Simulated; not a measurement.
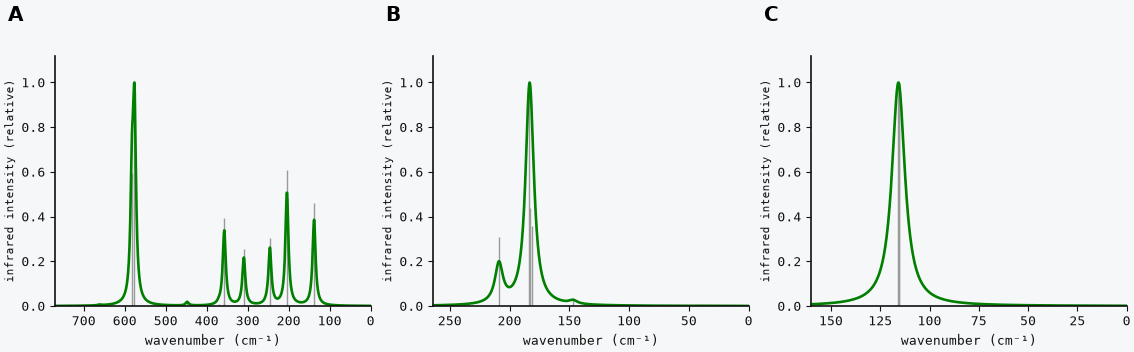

Each panel shows the infrared spectrum of the zone-centre phonons for one of these solids: AgCl, Fm-3m (No. 225), 20.2 Å³/atom; LiTaO₃, R3c (No. 161), 10.5 Å³/atom; ZnCdSe₂, P3m1 (No. 156), 25.2 Å³/atom.

Computed with an electronic-structure code: perturbation theory at the zone centre of a relaxed insulator, optical modes (intensities summed over a level), dielectric tensors and Born charges, a negative frequency is imaginary, spin-unpolarised plane waves. Level: PBEsol.

Match the panels to the solids.

A is LiTaO₃ (strongest line at 576.3, highest clear line at 582.4 cm⁻¹); B is ZnCdSe₂ (strongest line at 183.6, highest clear line at 208.9 cm⁻¹); C is AgCl (strongest line at 116.1, highest clear line at 116.1 cm⁻¹).

For AgCl, limits of the calculation: response not fully shown to be converged on the k mesh.

For ZnCdSe₂, limits of the calculation: response not fully shown to be converged on the k mesh.

Timing: 3 timed runs behind this (PBEsol phonon) needed 77 s to 4.5 min of wall time each, on 2 to 4 threads of various AMD EPYC, Arm Neoverse and Intel Xeon processors. The hosts were shared with other jobs. The program was a development build.
